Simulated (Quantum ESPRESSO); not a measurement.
# MoS2 (R3m) in Quantum ESPRESSO: equation of state

How stiff is MoS2 in PBEsol, and what volume does it want? The cell is scaled to several volumes.

Everything below comes from runs of Quantum ESPRESSO 7.5. Logs are shortened: lines on timing, memory, paths and dates and some standing lists are left out, and cuts for length are marked.

## (1) The structure

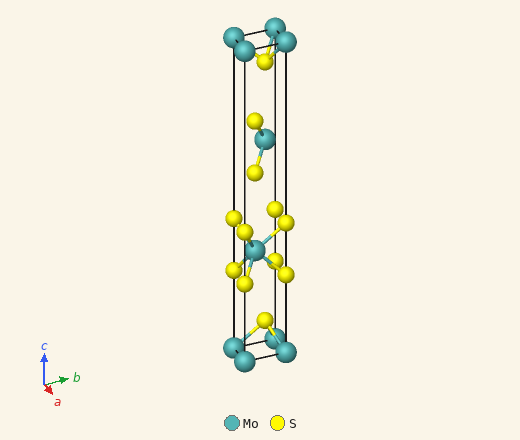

The structure, seen slightly off an axis (molybdenum teal, sulfur yellow).

Measurements of this composition are mostly on another form, of space group No. 194.

## (2) Single point, PBEsol, 16.66 Å³/atom

pw.in

```
&CONTROL
  calculation = 'scf'
  prefix = 'pwscf'
  outdir = './tmp'
  pseudo_dir = './pseudo'
  tprnfor = .true.
  tstress = .true.
  disk_io = 'nowf'
/
&SYSTEM
  ibrav = 0
  nat = 3
  ntyp = 2
  ecutwfc = 45
  ecutrho = 360
  nbnd = 20
  occupations = 'smearing'
  smearing = 'fd'
  degauss = 0.00367493
/
&ELECTRONS
  conv_thr = 6d-10
  electron_maxstep = 120
  mixing_beta = 0.5
/
ATOMIC_SPECIES
Mo    95.9500 mo_pbesol_v1.uspp.F.UPF
S     32.0600 s_pbesol_v1.4.uspp.F.UPF
CELL_PARAMETERS angstrom
   1.5477460518    0.8935915996    6.0244545686
  -1.5477460518    0.8935915996    6.0244545686
   0.0000000000   -1.7871831992    6.0244545686
ATOMIC_POSITIONS crystal
Mo     0.0000000000    0.0000000000    0.0000000000
S      0.4170000000    0.4170000000    0.4170000000
S      0.2500000000    0.2500000000    0.2500000000
K_POINTS automatic
10 10 10 0 0 0
```

Potentials or basis: GBRV 1.5 PBEsol.

Run with:

```
> OMP_NUM_THREADS=1 mpirun -n 2 pw.x -nk 2 -in pw.in > pw.out
```

pw.out:

```text
This program is part of the open-source Quantum ESPRESSO suite
     for quantum simulation of materials; please cite
[... 13 lines left out ...]
     --------------------
     sticks:   dense  smooth     PW     G-vecs:    dense   smooth      PW
     Sum        1921     965    327                38895    13795    2771

     Using Slab Decomposition

     bravais-lattice index     =            0
     lattice parameter (alat)  =      11.8750  a.u.
     unit-cell volume          =     337.3684 (a.u.)^3
     number of atoms/cell      =            3
     number of atomic types    =            2
     number of electrons       =        26.00
     number of Kohn-Sham states=           20
     kinetic-energy cutoff     =      45.0000  Ry
     charge density cutoff     =     360.0000  Ry
     scf convergence threshold =      6.0E-10
     mixing beta               =       0.5000
     number of iterations used =            8  plain     mixing
     Exchange-correlation= SLA  PW   PSX  PSC
                           (   1   4  10   8   0   0   0)

     celldm(1)=  11.874952  celldm(2)=   0.000000  celldm(3)=   0.000000
     celldm(4)=   0.000000  celldm(5)=   0.000000  celldm(6)=   0.000000

     crystal axes: (cart. coord. in units of alat)
               a(1) = (   0.246301   0.142202   0.958704 )
               a(2) = (  -0.246301   0.142202   0.958704 )
               a(3) = (   0.000000  -0.284404   0.958704 )

     reciprocal axes: (cart. coord. in units 2 pi/alat)
               b(1) = (  2.030034  1.172041  0.347691 )
               b(2) = ( -2.030034  1.172041  0.347691 )
               b(3) = (  0.000000 -2.344081  0.347691 )

     PseudoPot. # 1 for Mo read from file:
     mo_pbesol_v1.uspp.F.UPF
     Pseudo is Ultrasoft + core correction, Zval = 14.0
     Generated by new atomic code, or converted to UPF format
     Using radial grid of  889 points,  6 beta functions with:
                l(1) =   0
                l(2) =   0
                l(3) =   1
                l(4) =   1
                l(5) =   2
                l(6) =   2
     Q(r) pseudized with  6 coefficients,  rinner =    1.000   1.000   1.000
                                                       1.000   1.000

     PseudoPot. # 2 for S  read from file:
     s_pbesol_v1.4.uspp.F.UPF
     Pseudo is Ultrasoft + core correction, Zval =  6.0
     Generated by new atomic code, or converted to UPF format
     Using radial grid of  907 points,  6 beta functions with:
                l(1) =   0
                l(2) =   0
                l(3) =   1
                l(4) =   1
                l(5) =   2
                l(6) =   2
     Q(r) pseudized with  8 coefficients,  rinner =    1.300   1.300   1.300
                                                       1.300   1.300

     atomic species   valence    mass     pseudopotential
     Mo               14.00    95.95000     Mo( 1.00)
     S                 6.00    32.06000     S ( 1.00)

      6 Sym. Ops. (no inversion) found

   Cartesian axes

     site n.     atom                  positions (alat units)
         1        Mo     tau(   1) = (   0.0000000   0.0000000   0.0000000  )
         2        S      tau(   2) = (   0.0000000  -0.0000000   1.1993393  )
         3        S      tau(   3) = (   0.0000000   0.0000000   0.7190283  )

     number of k points=   116  Fermi-Dirac smearing, width (Ry)=  0.0037

     Number of k-points >= 100: set verbosity='high' to print them.

     Dense  grid:    38895 G-vectors     FFT dimensions: (  72,  72,  72)

     Smooth grid:    13795 G-vectors     FFT dimensions: (  54,  54,  54)

     Initial potential from superposition of free atoms

     starting charge      25.9990, renormalised to      26.0000
     Starting wfcs are   21 randomized atomic wfcs

     Self-consistent Calculation

     iteration #  1     ecut=    45.00 Ry     beta= 0.50
     Davidson diagonalization with overlap
     ethr =  1.00E-02,  avg # of iterations =  5.4

     Threshold (ethr) on eigenvalues was too large:
     Diagonalizing with lowered threshold

     Davidson diagonalization with overlap
     ethr =  4.94E-04,  avg # of iterations =  2.8

     total energy              =    -187.52287945 Ry
     estimated scf accuracy    <       0.14229357 Ry

     iteration #  2     ecut=    45.00 Ry     beta= 0.50
     Davidson diagonalization with overlap
     ethr =  5.47E-04,  avg # of iterations =  3.1

     total energy              =    -187.52759875 Ry
     estimated scf accuracy    <       0.19697351 Ry

     iteration #  3     ecut=    45.00 Ry     beta= 0.50
     Davidson diagonalization with overlap
     ethr =  5.47E-04,  avg # of iterations =  2.0

     total energy              =    -187.56481406 Ry
     estimated scf accuracy    <       0.02070055 Ry

     iteration #  4     ecut=    45.00 Ry     beta= 0.50
     Davidson diagonalization with overlap
     ethr =  7.96E-05,  avg # of iterations =  2.1

     total energy              =    -187.56744660 Ry
     estimated scf accuracy    <       0.00066871 Ry

     iteration #  5     ecut=    45.00 Ry     beta= 0.50
     Davidson diagonalization with overlap
     ethr =  2.57E-06,  avg # of iterations =  7.1

     total energy              =    -187.56755154 Ry
     estimated scf accuracy    <       0.00001843 Ry

     iteration #  6     ecut=    45.00 Ry     beta= 0.50
     Davidson diagonalization with overlap
     ethr =  7.09E-08,  avg # of iterations =  4.5

     total energy              =    -187.56756471 Ry
     estimated scf accuracy    <       0.00000355 Ry

     iteration #  7     ecut=    45.00 Ry     beta= 0.50
     Davidson diagonalization with overlap
     ethr =  1.37E-08,  avg # of iterations =  2.4

     total energy              =    -187.56756560 Ry
     estimated scf accuracy    <       0.00000180 Ry

     iteration #  8     ecut=    45.00 Ry     beta= 0.50
     Davidson diagonalization with overlap
     ethr =  6.92E-09,  avg # of iterations =  1.1

     total energy              =    -187.56756589 Ry
     estimated scf accuracy    <       0.00000005 Ry

     iteration #  9     ecut=    45.00 Ry     beta= 0.50
     Davidson diagonalization with overlap
     ethr =  1.97E-10,  avg # of iterations =  3.9

     total energy              =    -187.56756592 Ry
     estimated scf accuracy    <          8.3E-09 Ry

     iteration # 10     ecut=    45.00 Ry     beta= 0.50
     Davidson diagonalization with overlap
     ethr =  3.20E-11,  avg # of iterations =  1.9

     End of self-consistent calculation

     Number of k-points >= 100: set verbosity='high' to print the bands.

     the Fermi energy is    12.5945 ev

!    total energy              =    -187.56756592 Ry
     estimated scf accuracy    <          3.7E-10 Ry
     smearing contrib. (-TS)   =      -0.00000014 Ry
     internal energy E=F+TS    =    -187.56756578 Ry

     The total energy is F=E-TS. E is the sum of the following terms:
     one-electron contribution =     -84.13102382 Ry
     hartree contribution      =      54.20175225 Ry
     xc contribution           =     -36.20905391 Ry
     ewald contribution        =    -121.42924030 Ry

     convergence has been achieved in  10 iterations

     Forces acting on atoms (cartesian axes, Ry/au):

     atom    1 type  1   force =    -0.00000000    0.00000000    0.00382288
     atom    2 type  2   force =     0.00000000   -0.00000000    0.05044844
     atom    3 type  2   force =     0.00000000    0.00000000   -0.05427131

     Total force =     0.074196     Total SCF correction =     0.000063

     Computing stress (Cartesian axis) and pressure

          total   stress  (Ry/bohr**3)                   (kbar)     P=      110.29
   0.00065379   0.00000000   0.00000000           96.18        0.00        0.00
  -0.00000000   0.00065379   0.00000000           -0.00       96.18        0.00
   0.00000000   0.00000000   0.00094161            0.00        0.00      138.52

=------------------------------------------------------------------------------=
   JOB DONE.
=------------------------------------------------------------------------------=
```

Wall time 2.3 min (2 MPI ranks of Arm Neoverse V2, shared host); peak memory 0.34 GiB.

What came out:

```
Free energy            : -2551.9867 eV
Pressure               : 11.0 GPa
Largest force          : 1.395 eV/Å
Band gap on the k mesh : 0.85 eV, indirect (least direct gap 2.13 eV)
```

Caveat: forces of over 1 eV/Å show positions far from the minimum, so gaps and moduli don't describe the material at rest.

## (3) Single point, PBEsol, 17.02 Å³/atom

Changes to pw.in since step 2:

```diff
@@ -29,5 +29,5 @@
 CELL_PARAMETERS angstrom
-   1.5477460518    0.8935915996    6.0244545686
-  -1.5477460518    0.8935915996    6.0244545686
-   0.0000000000   -1.7871831992    6.0244545686
+   1.5586460310    0.8998847055    6.0668817029
+  -1.5586460310    0.8998847055    6.0668817029
+   0.0000000000   -1.7997694111    6.0668817029
 ATOMIC_POSITIONS crystal
```

Potentials or basis: GBRV 1.5 PBEsol.

Run with:

```
> OMP_NUM_THREADS=1 mpirun -n 2 pw.x -nk 2 -in pw.in > pw.out
```

Wall time 2.4 min (2 MPI ranks of Arm Neoverse V2, shared host); peak memory 0.36 GiB.

Results (log left out):

| Property | Result |
| --- | --- |
| Free energy | -2552.0472 eV |
| Pressure | 7.0 GPa |
| Largest force | 0.981 eV/Å |
| Band gap on the k mesh | 0.87 eV, indirect (least direct gap 2.07 eV) |

## (4) Single point, PBEsol, 17.37 Å³/atom

Changes to pw.in since step 3:

```diff
@@ -29,5 +29,5 @@
 CELL_PARAMETERS angstrom
-   1.5586460310    0.8998847055    6.0668817029
-  -1.5586460310    0.8998847055    6.0668817029
-   0.0000000000   -1.7997694111    6.0668817029
+   1.5693956536    0.9060910031    6.1087235885
+  -1.5693956536    0.9060910031    6.1087235885
+   0.0000000000   -1.8121820061    6.1087235885
 ATOMIC_POSITIONS crystal
```

Potentials or basis: GBRV 1.5 PBEsol.

Run with:

```
> OMP_NUM_THREADS=1 mpirun -n 2 pw.x -nk 2 -in pw.in > pw.out
```

pw.out:

```text
This program is part of the open-source Quantum ESPRESSO suite
     for quantum simulation of materials; please cite
[... 13 lines left out ...]
     --------------------
     sticks:   dense  smooth     PW     G-vecs:    dense   smooth      PW
     Sum        1975     989    339                40449    14353    2873

     Using Slab Decomposition

     bravais-lattice index     =            0
     lattice parameter (alat)  =      12.0411  a.u.
     unit-cell volume          =     351.7245 (a.u.)^3
     number of atoms/cell      =            3
     number of atomic types    =            2
     number of electrons       =        26.00
     number of Kohn-Sham states=           20
     kinetic-energy cutoff     =      45.0000  Ry
     charge density cutoff     =     360.0000  Ry
     scf convergence threshold =      6.0E-10
     mixing beta               =       0.5000
     number of iterations used =            8  plain     mixing
     Exchange-correlation= SLA  PW   PSX  PSC
                           (   1   4  10   8   0   0   0)

     celldm(1)=  12.041057  celldm(2)=   0.000000  celldm(3)=   0.000000
     celldm(4)=   0.000000  celldm(5)=   0.000000  celldm(6)=   0.000000

     crystal axes: (cart. coord. in units of alat)
               a(1) = (   0.246301   0.142202   0.958704 )
               a(2) = (  -0.246301   0.142202   0.958704 )
               a(3) = (   0.000000  -0.284404   0.958704 )

[... 39 lines left out ...]
   Cartesian axes

     site n.     atom                  positions (alat units)
         1        Mo     tau(   1) = (   0.0000000   0.0000000   0.0000000  )
         2        S      tau(   2) = (  -0.0000000   0.0000000   1.1993393  )
         3        S      tau(   3) = (   0.0000000   0.0000000   0.7190283  )

     number of k points=   116  Fermi-Dirac smearing, width (Ry)=  0.0037

     Number of k-points >= 100: set verbosity='high' to print them.

     Dense  grid:    40449 G-vectors     FFT dimensions: (  75,  75,  75)

     Smooth grid:    14353 G-vectors     FFT dimensions: (  54,  54,  54)

     Initial potential from superposition of free atoms

     starting charge      25.9990, renormalised to      26.0000
     Starting wfcs are   21 randomized atomic wfcs

     Self-consistent Calculation

     iteration #  1     ecut=    45.00 Ry     beta= 0.50
     Davidson diagonalization with overlap
     ethr =  1.00E-02,  avg # of iterations =  5.4

     Threshold (ethr) on eigenvalues was too large:
     Diagonalizing with lowered threshold

     Davidson diagonalization with overlap
     ethr =  4.20E-04,  avg # of iterations =  3.2

     total energy              =    -187.53929902 Ry
     estimated scf accuracy    <       0.12245143 Ry
[... 57 lines left out ...]
     iteration # 10     ecut=    45.00 Ry     beta= 0.50
     Davidson diagonalization with overlap
     ethr =  3.01E-11,  avg # of iterations =  1.8

     End of self-consistent calculation

     Number of k-points >= 100: set verbosity='high' to print the bands.

     the Fermi energy is    11.8527 ev

!    total energy              =    -187.57457085 Ry
     estimated scf accuracy    <          3.6E-10 Ry
     smearing contrib. (-TS)   =      -0.00000011 Ry
     internal energy E=F+TS    =    -187.57457074 Ry

     The total energy is F=E-TS. E is the sum of the following terms:
     one-electron contribution =     -86.41032699 Ry
     hartree contribution      =      54.68288106 Ry
     xc contribution           =     -36.09298453 Ry
     ewald contribution        =    -119.75414027 Ry

     convergence has been achieved in  10 iterations

     Forces acting on atoms (cartesian axes, Ry/au):

     atom    1 type  1   force =     0.00000000    0.00000000    0.00349695
     atom    2 type  2   force =     0.00000000   -0.00000000    0.01973797
     atom    3 type  2   force =    -0.00000000    0.00000000   -0.02323492

     Total force =     0.030687     Total SCF correction =     0.000040

     Computing stress (Cartesian axis) and pressure

          total   stress  (Ry/bohr**3)                   (kbar)     P=       32.98
   0.00014789   0.00000000   0.00000000           21.76        0.00        0.00
   0.00000000   0.00014789  -0.00000000            0.00       21.76       -0.00
   0.00000000  -0.00000000   0.00037689            0.00       -0.00       55.44

=------------------------------------------------------------------------------=
   JOB DONE.
=------------------------------------------------------------------------------=
```

Wall time 2.4 min (2 MPI ranks of Arm Neoverse V2, shared host); peak memory 0.36 GiB.

What came out:

- Free energy: -2552.0820 eV
- Pressure: 3.3 GPa
- Largest force: 0.597 eV/Å
- Band gap on the k mesh: 0.89 eV, indirect (least direct gap 2.02 eV)

## (5) Single point, PBEsol, 17.73 Å³/atom

Changes to pw.in since step 4:

```diff
@@ -29,5 +29,5 @@
 CELL_PARAMETERS angstrom
-   1.5693956536    0.9060910031    6.1087235885
-  -1.5693956536    0.9060910031    6.1087235885
-   0.0000000000   -1.8121820061    6.1087235885
+   1.5800000000    0.9122134253    6.1500000000
+  -1.5800000000    0.9122134253    6.1500000000
+   0.0000000000   -1.8244268506    6.1500000000
 ATOMIC_POSITIONS crystal
```

Run with:

```
> OMP_NUM_THREADS=1 mpirun -n 2 pw.x -nk 2 -in pw.in > pw.out
```

Wall time 2.5 min (2 MPI ranks of Arm Neoverse V2, shared host); peak memory 0.36 GiB.

It converged, with:

```
Free energy            : -2552.0938 eV
Pressure               : 0.0 GPa
Largest force          : 0.242 eV/Å
Band gap on the k mesh : 0.91 eV, indirect (least direct gap 1.96 eV)
```

## (6) Single point, PBEsol, 18.08 Å³/atom

Changes to pw.in since step 5:

```diff
@@ -29,5 +29,5 @@
 CELL_PARAMETERS angstrom
-   1.5800000000    0.9122134253    6.1500000000
-  -1.5800000000    0.9122134253    6.1500000000
-   0.0000000000   -1.8244268506    6.1500000000
+   1.5904638811    0.9182547499    6.1907296638
+  -1.5904638811    0.9182547499    6.1907296638
+   0.0000000000   -1.8365094997    6.1907296638
 ATOMIC_POSITIONS crystal
```

Potentials or basis: GBRV 1.5 PBEsol.

Run with:

```
> OMP_NUM_THREADS=1 mpirun -n 2 pw.x -nk 2 -in pw.in > pw.out
```

Run time: 2.5 min. Hardware: 2 MPI ranks of Arm Neoverse V2, shared host; peak memory 0.36 GiB.

It converged, with:

```
Free energy            : -2552.0850 eV
Pressure               : -2.9 GPa
Largest force          : 0.169 eV/Å
Band gap on the k mesh : 0.93 eV, indirect (least direct gap 1.91 eV)
```

## (7) Single point, PBEsol, 18.44 Å³/atom

Changes to pw.in since step 6:

```diff
@@ -29,5 +29,5 @@
 CELL_PARAMETERS angstrom
-   1.5904638811    0.9182547499    6.1907296638
-  -1.5904638811    0.9182547499    6.1907296638
-   0.0000000000   -1.8365094997    6.1907296638
+   1.6007918580    0.9242176101    6.2309303335
+  -1.6007918580    0.9242176101    6.2309303335
+   0.0000000000   -1.8484352203    6.2309303335
 ATOMIC_POSITIONS crystal
```

Run with:

```
> OMP_NUM_THREADS=1 mpirun -n 2 pw.x -nk 2 -in pw.in > pw.out
```

Wall time 2.8 min (2 MPI ranks of Arm Neoverse V2, shared host); peak memory 0.36 GiB.

The run converged. Its results:

- Free energy: -2552.0575 eV
- Pressure: -5.6 GPa
- Largest force: 0.470 eV/Å
- Band gap on the k mesh: 0.94 eV, indirect (least direct gap 1.86 eV)

## (8) Single point, PBEsol, 18.79 Å³/atom

Changes to pw.in since step 7:

```diff
@@ -29,5 +29,5 @@
 CELL_PARAMETERS angstrom
-   1.6007918580    0.9242176101    6.2309303335
-  -1.6007918580    0.9242176101    6.2309303335
-   0.0000000000   -1.8484352203    6.2309303335
+   1.6109882594    0.9301045052    6.2706188579
+  -1.6109882594    0.9301045052    6.2706188579
+   0.0000000000   -1.8602090104    6.2706188579
 ATOMIC_POSITIONS crystal
```

Run with:

```
> OMP_NUM_THREADS=1 mpirun -n 2 pw.x -nk 2 -in pw.in > pw.out
```

Run time: 2.8 min. Hardware: 2 MPI ranks of Arm Neoverse V2, shared host; peak memory 0.36 GiB.

It converged, with:

```yaml
Free_energy: -2552.0134 eV
Pressure: -8.0 GPa
Largest_force: 0.750 eV/Å
Band_gap_on_the_k_mesh: 0.95 eV, indirect (least direct gap 1.81 eV)
```

## (9) Equation of state, PBEsol

Potentials or basis: GBRV 1.5 PBEsol.

This step only gathers the single runs of the series.

Results:

```yaml
Equilibrium_volume: 17.75 Å³/atom
Bulk_modulus_at_fixed_shape_and_positions: 155 GPa
Pressure_derivative_of_the_bulk_modulus: 4.4
```

Energy against volume, from the lowest point:
```csv
volume (Å³/atom),energy (meV/atom)
16.664,35.70
17.019,15.54
17.373,3.93
17.728,0.00
18.083,2.96
18.437,12.11
18.792,26.81
```

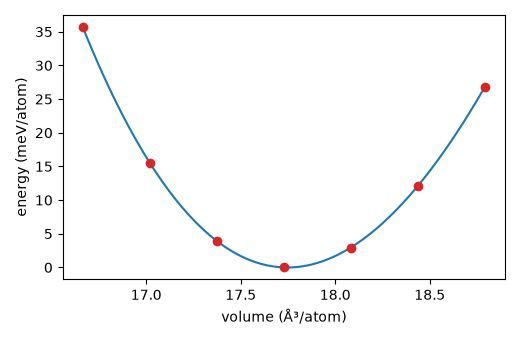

E(V) and its fit.

Caveat: the cell was scaled at fixed shape and fractional positions, which overstates the stiffness of a crystal with free parameters, most of all of layers and chains.
